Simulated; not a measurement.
**Geometry relaxation of HfN**

System: HfN (2 atoms in the cell).
Method: DFT LDA, scalar-relativistic, plane waves, PAW, no spin polarisation.

The structure derives from a Materials Project entry. It belongs to a series of runs on one base structure; here: all atoms moved at random, sigma 0.4 A a component; relaxed back.

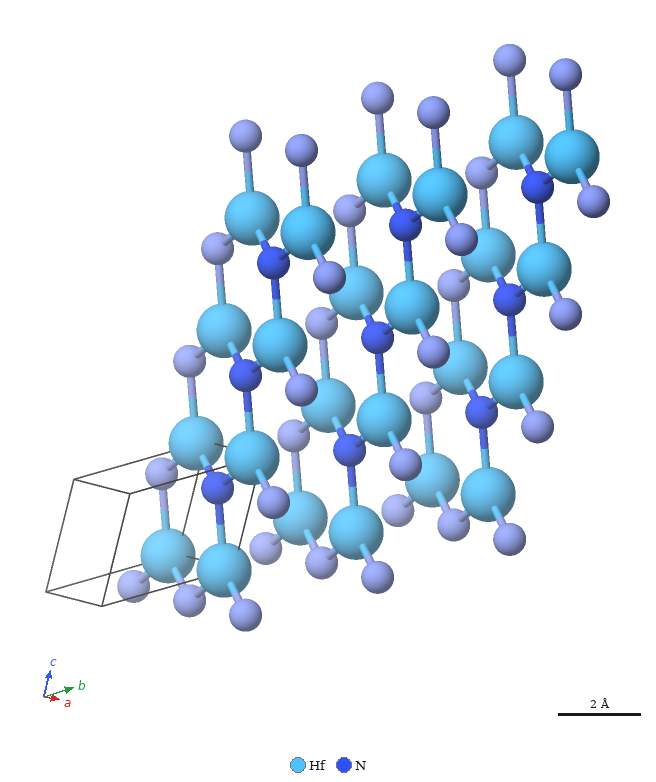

*The input geometry (ball-and-stick view of the cell of the calculation, repeated 1 × 3 × 3, seen slightly off an axis; neighbours outside the cell are drawn fainter). An atom can appear more than once, as a periodic image.*

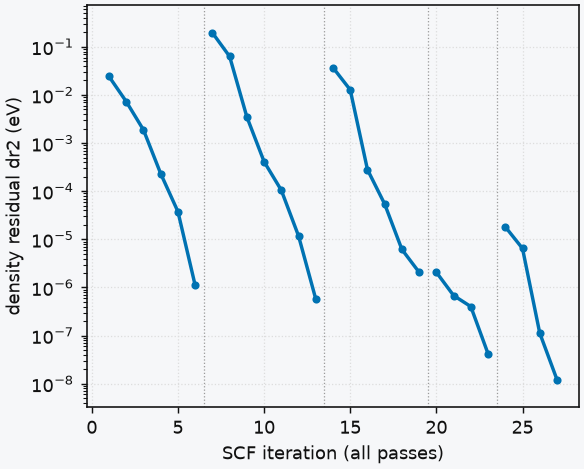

*Convergence of the self-consistent field: density residual dr2 against the SCF iteration. The dotted lines part the SCF passes of the relaxation: geometry steps, rejected trials and re-solves on a re-selected basis.*

The 5 passes take 4 to 7 iterations each, 27 in all.

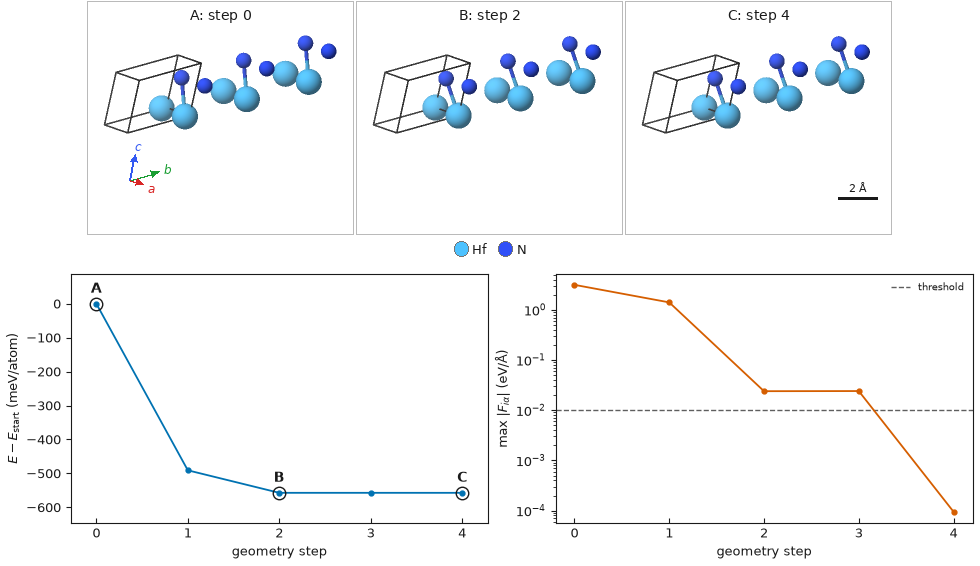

*Frames of the relaxation (ball-and-stick view of the cell of the calculation, repeated 2 × 3 × 1, seen slightly off an axis) above the curves, on which the letters mark them (the first geometry is step 0 here and step 1 in the log).*

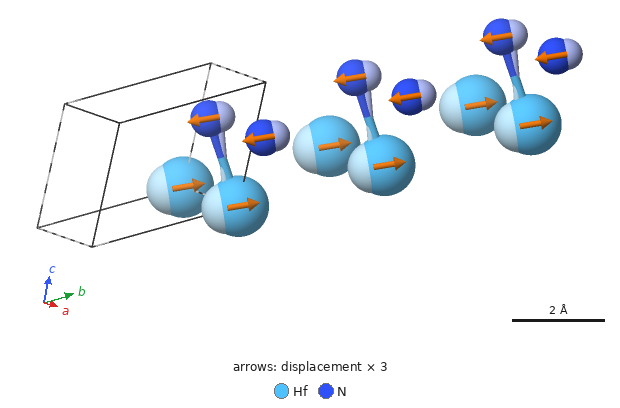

*Start (faint) and end (solid) with the displacements as orange arrows, magnified 3 times (ball-and-stick view of the cell of the calculation, repeated 2 × 3 × 1, seen slightly off an axis).*

The largest moves, 0.24 Å, are those of Hf1 and N2. By element the largest moves are Hf 0.24 Å, N 0.24 Å. The cell doesn't change. Among the contacts that change: Hf1–N2 2.560 → 2.091 Å. Among the angles that change: N2–Hf1–N2 122.2° → 109.5°, Hf1–N2–Hf1 122.2° → 109.5°. The space group (tolerance 0.01 Å) goes from Cm (No. 8) to F-43m (No. 216). Over 4 geometry steps the energy falls by 557 meV per atom. The largest force component goes from 3.1 to under 0.0001 eV/Å. (Atoms are counted from 1 in the order of the input.)

The input and output of the run follow.

Input file
```yaml
crystal:
  lattice:
    - [0.0, 2.4146129775, 2.4146129775]
    - [2.4146129775, 0.0, 2.4146129775]
    - [2.4146129775, 2.4146129775, 0.0]
  atoms:
    - { symbol: Hf, position: [0.014546212, -0.0831942431, 0.0147589464] }
    - { symbol: "N", position: [0.735453788, 0.8331942431, 0.7352410536] }
basis:
  ecutwfc: 420
kpoints:
  mp_grid: { grid: [12, 12, 12] }
hamiltonian:
  xc: lda
scf:
  occupations: { method: gaussian, width: 0.15 }
output:
  forces: true
  stress: true
  eigenvalues: true
relax:
  adjacent_minimum: "off"
  f_tol: 0.01
  max_steps: 80
```

Command:
```bash
dft run input.yaml --threads 2 --pin off --max-ram 5120MiB --backend cpu --events-out ev --progress --plain --runs-dir out
```

Output
```
Warning: output.stress: scf.convergence.dr2_threshold = 1e-7 eV (the SCF's general default) is looser than the 2e-10 eV advised for a printed stress (1e-10 eV for each atom of the cell: 2). What an SCF threshold leaves in a stress goes as its square root, and in the free energy as the threshold itself, and one threshold admits the most on a small cell: of the crystals measured, under no hybrid functional and no lock of the moments, on runs that ended without the residual-converged pass, on stresses that held no estimate of that error, the worst erred by over 100 MPa in a component at 1e-7 eV an atom and by under 5 at 1e-10. Every solve of this run answers to scf.convergence.dr2_threshold, and the tensor of one is reported: a single SCF on the reported geometry and on this run's grids (its basis.xc_grid and basis.ecutrho_ratio typed), with scf.convergence.dr2_threshold at 2e-10 eV or tighter, prints it and tightens no other solve. Else set scf.convergence.dr2_threshold to 2e-10 eV or tighter. The threshold is an SCF's pass mark: one that does not reach it within its budget of iterations ends unconverged, or closes short of it on a stop that the run arms, and scf.convergence.dr2_threshold's page says what that costs each kind of run
Engine: dft, aarch64-unknown-linux-gnu
Pseudopotentials: kind: paw
Pseudopotential: Hf, paw, valence charge 26, recommended cutoff 420 eV (normal), Hf.paw
Pseudopotential: N, paw, valence charge 5, recommended cutoff 420 eV (normal), N.paw
Functional definition: SPW92
  exchange = slater_x
  correlation = pw_c
Crystal: 2 atoms, lattice volume = 28.156 Å³
Basis set: ecut = 420 eV, 537 PW (Γ)
Bands: 20, of which v1, the nominal top of the filled ones, is band 16 counted from 1 (15 counted from 0)
Symmetry: 1 space group operations
Space group: P1 (ITA 1), of the structure as read, at distance tolerance 3.0e-5 Å
k-points: 868 of 1728 (time reversal used)
Non-local potential: Hf, projectors of the file, l = 0: 3, l = 1: 2, l = 2: 2, l = 3: 3
Non-local potential: N, projectors of the file, l = 0: 2, l = 1: 2, l = 2: 1
PAW form: soft (Blöchl's): semilocal exchange-correlation on the pseudo side does not see the compensation charge
PAW frozen core: Hf, regenerated for the run's functional, and the local potential with it (the file was generated under x = pbe(κ = 0.804, μ = 0.2195149727645171), c = pbe(β = 0.06672455060314922))
PAW frozen core: N, regenerated for the run's functional, and the local potential with it (the file was generated under x = pbe(κ = 0.804, μ = 0.2195149727645171), c = pbe(β = 0.06672455060314922))
PAW one-centre angular grid: Hf, 590 points (default); XC on 64 Gauss nodes
PAW one-centre angular grid: N, 110 points (default); XC on 64 Gauss nodes
Initial density: superposition of atomic densities (neutral atoms: chi_scale 0, normalization atom), corrected by the library's trained network
Initial wavefunctions: pseudopotential atomic-orbital guess
Functional: x = slater, c = lda
SCF iter   1: F=—  HF=-15852.779850 eV  |F-HF|=—  |Δ(HF+E_count)|=         —  Δρ=9.89e-3  dr2=2.42e-2  ethr=1.77e-3  ⟨swp⟩=4.3  Hψ=67540  notcnv=0
preconditioner: auto → Kerker (q_TF=auto, 2.772 Å⁻¹)  [metal: Δε(μ)=0.001 eV  Ē_g=18.317 eV  σ=0.150 eV  W_gap=0.00  n_scr=14 (ndim 8)  ℏωp=37.7 eV  f_vac=0.000  D(μ)=0.87/eV (n_scr^D=8)]
SCF iter   2: F=—  HF=-15852.774658 eV  |F-HF|=—  |Δ(HF+E_count)|=   5.19e-3  Δρ=5.35e-3  dr2=7.29e-3  ethr=7.82e-5  ⟨swp⟩=1.9  Hψ=32515  notcnv=0
SCF iter   3: F=—  HF=-15852.773269 eV  |F-HF|=—  |Δ(HF+E_count)|=   1.39e-3  Δρ=2.22e-3  dr2=1.88e-3  ethr=2.35e-5  ⟨swp⟩=2.0  Hψ=23638  notcnv=0  defer=1
SCF iter   4: F=—  HF=-15852.772518 eV  |F-HF|=—  |Δ(HF+E_count)|=   7.51e-4  Δρ=8.97e-4  dr2=2.32e-4  ethr=6.07e-6  ⟨swp⟩=2.0  Hψ=28940  notcnv=0  defer=1
SCF iter   5: F=—  HF=-15852.772448 eV  |F-HF|=—  |Δ(HF+E_count)|=   7.04e-5  Δρ=4.01e-4  dr2=3.77e-5  ethr=7.47e-7  ⟨swp⟩=2.0  Hψ=27817  notcnv=0  defer=1
SCF iter   6: F=-15852.772438 eV  HF=-15852.772438 eV  |F-HF|=3.73e-7  |Δ(HF+E_count)|=   9.08e-6  Δρ=7.86e-5  dr2=1.11e-6  ethr=8.06e-9  ⟨swp⟩=4.6  Hψ=93128  notcnv=0
SCF 1 converged in 6 iterations: F = -15852.772438 eV  dr2 = 1.11e-6
  greatest PAW one-centre occupation: 0.998 electrons in one spin orbital (limit 2), on the Hf atom at site 0 (counted from 0), in its partial waves of l = 3
relax step   1: F+E_penalty+E_count = -15852.77243811 eV  Δ(F+E_penalty+E_count) = +0.000e0 eV  max|allowed force component| = 3.135e0 eV/Å  Δτ_max = 0.0000 Å  (6 SCF iters, dr2 threshold 2.50e-6 eV, accepted)
Initial density: handed on by an earlier stage of this run
Initial wavefunctions: those handed on with the density
iter 1 solved again at ethr=6.29e-4 eV; its pass at ethr=3.10e-3 eV (dr2=1.95e-1 eV) is discarded
SCF iter   1: F=—  HF=-15853.823794 eV  |F-HF|=—  |Δ(HF+E_count)|=         —  Δρ=3.86e-2  dr2=1.96e-1  ethr=6.29e-4  ⟨swp⟩=1.1  Hψ=92505  notcnv=0  defer=55
preconditioner: auto → Kerker (q_TF=auto, 2.772 Å⁻¹)  [metal: Δε(μ)=0.010 eV  Ē_g=18.357 eV  σ=0.150 eV  W_gap=0.04  n_scr=14 (ndim 8)  ℏωp=37.7 eV  f_vac=0.008  D(μ)=0.72/eV (n_scr^D=0)]
SCF iter   2: F=—  HF=-15853.776854 eV  |F-HF|=—  |Δ(HF+E_count)|=   4.69e-2  Δρ=2.09e-2  dr2=6.32e-2  ethr=6.29e-4  ⟨swp⟩=2.0  Hψ=19890  notcnv=0  defer=55
SCF iter   3: F=—  HF=-15853.755064 eV  |F-HF|=—  |Δ(HF+E_count)|=   2.18e-2  Δρ=3.55e-3  dr2=3.51e-3  ethr=2.04e-4  ⟨swp⟩=2.0  Hψ=25684  notcnv=0  defer=65
SCF iter   4: F=—  HF=-15853.754191 eV  |F-HF|=—  |Δ(HF+E_count)|=   8.73e-4  Δρ=1.47e-3  dr2=4.12e-4  ethr=1.13e-5  ⟨swp⟩=2.0  Hψ=29052  notcnv=0  defer=166
SCF iter   5: F=—  HF=-15853.754148 eV  |F-HF|=—  |Δ(HF+E_count)|=   4.27e-5  Δρ=6.58e-4  dr2=1.05e-4  ethr=1.33e-6  ⟨swp⟩=2.4  Hψ=31959  notcnv=0  defer=188
SCF iter   6: F=—  HF=-15853.754061 eV  |F-HF|=—  |Δ(HF+E_count)|=   8.74e-5  Δρ=2.31e-4  dr2=1.18e-5  ethr=3.23e-7  ⟨swp⟩=5.3  Hψ=99198  notcnv=0
SCF iter   7: F=-15853.754059 eV  HF=-15853.754059 eV  |F-HF|=2.29e-7  |Δ(HF+E_count)|=   1.65e-6  Δρ=5.17e-5  dr2=5.76e-7  ethr=3.80e-8  ⟨swp⟩=6.1  Hψ=79533  notcnv=0
SCF 2 converged in 7 iterations: F = -15853.754059 eV  dr2 = 5.76e-7
relax step   2: F+E_penalty+E_count = -15853.75405897 eV  Δ(F+E_penalty+E_count) = -9.816e-1 eV  max|allowed force component| = 1.403e0 eV/Å  Δτ_max = 0.1822 Å  (7 SCF iters, dr2 threshold 1.00e-4 eV, accepted)
SCF iter   1: F=—  HF=-15853.902933 eV  |F-HF|=—  |Δ(HF+E_count)|=         —  Δρ=1.60e-2  dr2=3.70e-2  ethr=8.83e-4  ⟨swp⟩=4.3  Hψ=57155  notcnv=0  defer=128
preconditioner: auto → Kerker (q_TF=auto, 2.772 Å⁻¹)  [metal: Δε(μ)=0.028 eV  Ē_g=18.428 eV  σ=0.150 eV  W_gap=0.11  n_scr=14 (ndim 8)  ℏωp=37.7 eV  f_vac=0.009  D(μ)=1.01/eV (n_scr^D=8)]
SCF iter   2: F=—  HF=-15853.892220 eV  |F-HF|=—  |Δ(HF+E_count)|=   1.07e-2  Δρ=8.66e-3  dr2=1.28e-2  ethr=1.19e-4  ⟨swp⟩=1.0  Hψ=24319  notcnv=0  defer=113
SCF iter   3: F=—  HF=-15853.886804 eV  |F-HF|=—  |Δ(HF+E_count)|=   5.42e-3  Δρ=1.13e-3  dr2=2.82e-4  ethr=4.14e-5  ⟨swp⟩=2.0  Hψ=27043  notcnv=0  defer=113
SCF iter   4: F=—  HF=-15853.886763 eV  |F-HF|=—  |Δ(HF+E_count)|=   4.10e-5  Δρ=4.82e-4  dr2=5.41e-5  ethr=3.23e-7  ⟨swp⟩=6.5  Hψ=101374  notcnv=0
SCF iter   5: F=—  HF=-15853.886746 eV  |F-HF|=—  |Δ(HF+E_count)|=   1.70e-5  Δρ=1.43e-4  dr2=6.17e-6  ethr=1.75e-7  ⟨swp⟩=7.1  Hψ=88667  notcnv=0
SCF iter   6: F=-15853.886741 eV  HF=-15853.886744 eV  |F-HF|=3.35e-6  |Δ(HF+E_count)|=   2.14e-6  Δρ=8.53e-5  dr2=2.07e-6  ethr=1.99e-8  ⟨swp⟩=5.9  Hψ=80224  notcnv=0
SCF 3 converged in 6 iterations: F = -15853.886741 eV  dr2 = 2.07e-6
relax step   3: F+E_penalty+E_count = -15853.88674065 eV  Δ(F+E_penalty+E_count) = -1.327e-1 eV  max|allowed force component| = 2.391e-2 eV/Å  Δτ_max = 0.0681 Å  (6 SCF iters, dr2 threshold 1.00e-4 eV, accepted)
iter 1 solved again at ethr=6.67e-9 eV; its pass at ethr=3.10e-3 eV (dr2=2.07e-6 eV) is discarded
SCF iter   1: F=—  HF=-15853.886744 eV  |F-HF|=—  |Δ(HF+E_count)|=         —  Δρ=8.53e-5  dr2=2.07e-6  ethr=6.67e-9  ⟨swp⟩=1.0  Hψ=55801  notcnv=0
preconditioner: auto → Kerker (q_TF=auto, 2.772 Å⁻¹)  [metal: Δε(μ)=0.044 eV  Ē_g=18.439 eV  σ=0.150 eV  W_gap=0.16  n_scr=14 (ndim 8)  ℏωp=37.7 eV  f_vac=0.008  D(μ)=1.01/eV (n_scr^D=8)]
SCF iter   2: F=—  HF=-15853.886743 eV  |F-HF|=—  |Δ(HF+E_count)|=   9.92e-7  Δρ=4.52e-5  dr2=6.81e-7  ethr=6.67e-9  ⟨swp⟩=2.0  Hψ=30618  notcnv=0
SCF iter   3: F=—  HF=-15853.886743 eV  |F-HF|=—  |Δ(HF+E_count)|=   1.39e-7  Δρ=3.37e-5  dr2=4.01e-7  ethr=2.20e-9  ⟨swp⟩=2.0  Hψ=23223  notcnv=0
SCF iter   4: F=-15853.886743 eV  HF=-15853.886743 eV  |F-HF|=1.78e-8  |Δ(HF+E_count)|=   6.17e-8  Δρ=1.10e-5  dr2=4.20e-8  ethr=3.23e-10  ⟨swp⟩=3.3  Hψ=68794  notcnv=0
SCF 4 converged in 4 iterations: F = -15853.886743 eV  dr2 = 4.20e-8
relax step   4: F+E_penalty+E_count = -15853.88674278 eV  Δ(F+E_penalty+E_count) = -2.137e-6 eV  max|allowed force component| = 2.405e-2 eV/Å  Δτ_max = 0.0000 Å  (4 SCF iters, accepted)
SCF iter   1: F=—  HF=-15853.886801 eV  |F-HF|=—  |Δ(HF+E_count)|=         —  Δρ=3.48e-4  dr2=1.82e-5  ethr=5.41e-7  ⟨swp⟩=2.0  Hψ=41342  notcnv=0
preconditioner: auto → Kerker (q_TF=auto, 2.772 Å⁻¹)  [metal: Δε(μ)=0.050 eV  Ē_g=18.438 eV  σ=0.150 eV  W_gap=0.18  n_scr=14 (ndim 8)  ℏωp=37.7 eV  f_vac=0.008  D(μ)=1.01/eV (n_scr^D=8)]
SCF iter   2: F=—  HF=-15853.886795 eV  |F-HF|=—  |Δ(HF+E_count)|=   5.80e-6  Δρ=1.89e-4  dr2=6.47e-6  ethr=5.87e-8  ⟨swp⟩=1.0  Hψ=24304  notcnv=0
SCF iter   3: F=—  HF=-15853.886792 eV  |F-HF|=—  |Δ(HF+E_count)|=   2.73e-6  Δρ=2.29e-5  dr2=1.13e-7  ethr=2.09e-8  ⟨swp⟩=2.0  Hψ=27009  notcnv=0
SCF iter   4: F=-15853.886792 eV  HF=-15853.886792 eV  |F-HF|=1.12e-8  |Δ(HF+E_count)|=   1.95e-8  Δρ=6.32e-6  dr2=1.22e-8  ethr=3.23e-10  ⟨swp⟩=5.5  Hψ=73673  notcnv=0
SCF 5 converged in 4 iterations: F = -15853.886792 eV  dr2 = 1.22e-8
relax step   5: F+E_penalty+E_count = -15853.88679244 eV  Δ(F+E_penalty+E_count) = -4.966e-5 eV  max|allowed force component| = 9.501e-5 eV/Å  Δτ_max = 0.0015 Å  (4 SCF iters, accepted)
SCF converged after 4 iterations
Free energy (F): -15853.886792 eV
Harris-Foulkes:  -15853.886792 eV  (|F-HF|=1.12e-8)
Internal energy: -15853.875445 eV  (E = F + TS)
E sigma→0 (E₀):  -15853.881119 eV
Entropy (-TS):   -0.011347 eV (-5.674 meV/atom)
Fermi energy:    18.473468 eV
--- Per-component energies (eV) ---
  E_band       = 26.918358
  E_kinetic    = 556.635093
  E_local      = -5532.554733  (includes V_loc(G=0)·N_el)
  E_nonlocal   = -1184.516062
  E_hartree    = 2569.049399
  E_xc         = -357.690070
  E_vxc        = -343.473914  (∫ρ·V_xc dr)
  E_paw        = -6804.793398  (= ΣΔE_a)
  E_vpaw       = 1392.726743  (= ΣTr[D̂ρ^β])
  E_aug_tail   = 0.000088  (compensation charges beyond the density's cutoff)
  E_ewald      = -5102.543048
  E_core_change = 2.537287  (= ΣΔE_core)
  E_smearing   = -0.011347  (= −TS)
  E_closure    = 0.000000  (closes the sum)
  Σ components = -15853.886792   (vs F -15853.886792, Δ=0.00e0)
--- Forces (eV/Å), atoms counted from 1 ---
  atom   1  Hf     0.00005606    -0.00005376     0.00005594
  atom   2  N     -0.00013395     0.00005976    -0.00013382
  max |Σ_I F_I| component: 7.79e-5 eV/Å
--- Stress (GPa, compression-positive) ---
        0.118978       0.000741      -0.000332
        0.000741       0.118980       0.000742
       -0.000332       0.000742       0.118978
  P = ⅓ Tr σ = 0.1190 GPa (1.190 kbar)
--- Band table (eV; the first three rows and the last of 868) ---
  k-point 0: bands = ["-43.8634", "-12.4470", "-12.4470", "-12.4470", "2.1352", "6.1467", "6.1467", "6.1467", "6.2292", "6.2292", "6.2292", "6.3018", "12.7875", "12.7876", "12.7876", "18.0164", "20.6872", "20.6872", "25.3283", "25.3284"]
  k-point 1: bands = ["-43.8616", "-12.4882", "-12.4522", "-12.4522", "2.2282", "6.1471", "6.1487", "6.1487", "6.2258", "6.2258", "6.2293", "6.3063", "12.6371", "12.8438", "12.8439", "18.3900", "20.5626", "20.5626", "25.1365", "25.5146"]
  k-point 2: bands = ["-43.8567", "-12.5985", "-12.4664", "-12.4664", "2.4760", "6.1490", "6.1538", "6.1538", "6.2171", "6.2172", "6.2296", "6.3163", "12.3577", "12.9892", "12.9892", "19.2740", "20.3408", "20.3408", "24.7181", "25.8158"]
  k-point 867: bands = ["-43.8364", "-13.0237", "-12.5238", "-12.5238", "3.3652", "6.1594", "6.1594", "6.1860", "6.2031", "6.2031", "6.2308", "6.2825", "12.6650", "13.4116", "13.4116", "20.1029", "21.2404", "21.2405", "22.9038", "23.9649"]
--- Relaxed structure (5 steps of the walk, 5 accepted, 0 SCFs on fresh bases) ---
  F+E_penalty+E_count = -15853.88679244 eV   max|allowed force component| = 9.501e-5 eV/Å
  atoms:
    - { symbol: Hf, position: [5.043040420939657e-7, -2.0098623567921552e-6, 5.02026637396606e-7] }
    - { symbol: N, position: [0.749999495695958, 0.7500020098623569, 0.7499994979733626] }
```

Trajectory as extended XYZ (Å, eV, eV/Å), 5 frames, from step=1 to step=5
```
2
Lattice="0.0000 2.4146 2.4146 2.4146 0.0000 2.4146 2.4146 2.4146 0.0000" Properties=species:S:1:pos:R:3:forces:R:3 step=1 energy=-15852.77244
Hf   -0.1652    0.0708   -0.1658    3.1189   2.3225   3.1351
N     3.7872    3.5512    3.7877   -3.1195  -2.3221  -3.1358
2
Lattice="0.0000 2.4146 2.4146 2.4146 0.0000 2.4146 2.4146 2.4146 0.0000" Properties=species:S:1:pos:R:3:forces:R:3 step=2 energy=-15853.75406
Hf   -0.0488   -0.0068   -0.0490    1.3978   0.5510   1.4029
N     3.6707    3.6287    3.6710   -1.3978  -0.5507  -1.4029
2
Lattice="0.0000 2.4146 2.4146 2.4146 0.0000 2.4146 2.4146 2.4146 0.0000" Properties=species:S:1:pos:R:3:forces:R:3 step=3 energy=-15853.88674
Hf   -0.0010    0.0001   -0.0010    0.0233  -0.0029   0.0233
N     3.6229    3.6218    3.6229   -0.0245   0.0025  -0.0245
2
Lattice="0.0000 2.4146 2.4146 2.4146 0.0000 2.4146 2.4146 2.4146 0.0000" Properties=species:S:1:pos:R:3:forces:R:3 step=4 energy=-15853.88674
Hf   -0.0010    0.0001   -0.0010    0.0240  -0.0026   0.0240
N     3.6229    3.6218    3.6229   -0.0241   0.0026  -0.0241
2
Lattice="0.0000 2.4146 2.4146 2.4146 0.0000 2.4146 2.4146 2.4146 0.0000" Properties=species:S:1:pos:R:3:forces:R:3 step=5 energy=-15853.88679
Hf    0.0000    0.0000    0.0000    0.0001  -0.0001   0.0001
N     3.6219    3.6219    3.6219   -0.0001   0.0001  -0.0001
```

Results in brief

```json
{"quantity": "outcome", "value": "converged"}
{"quantity": "space group (tolerance 0.01 Å)", "value": "Cm (8) → F-43m (216)"}
{"quantity": "electrons treated", "value": "31"}
{"quantity": "free energy", "value": "−15853.8868 eV"}
{"quantity": "Fermi energy", "value": "18.473 eV"}
{"quantity": "gap on the k-point mesh", "value": "none (metallic)"}
{"quantity": "pressure", "value": "0.12 GPa"}
{"quantity": "final volume", "value": "28.16 Å³"}
{"quantity": "largest force (length of the vector) at the end", "value": "under 0.001 eV/Å"}
{"quantity": "final cell", "value": "a = 3.415 Å, b = 3.415 Å, c = 3.415 Å, α = 60.00°, β = 60.00°, γ = 60.00°"}
{"quantity": "hardware", "value": "2 threads of Arm Neoverse V2, 24 GiB of memory available, shared host"}
{"quantity": "wall time", "value": "1.9 min (CPU time 3.7 min)"}
{"quantity": "peak memory", "value": "0.78 GiB"}
```

Warnings of the run: the SCF threshold is looser than advised for the printed stress. Spin–orbit coupling is left out, which matters for Hf. The cell holds an odd number of electrons but the run has no spin polarisation.
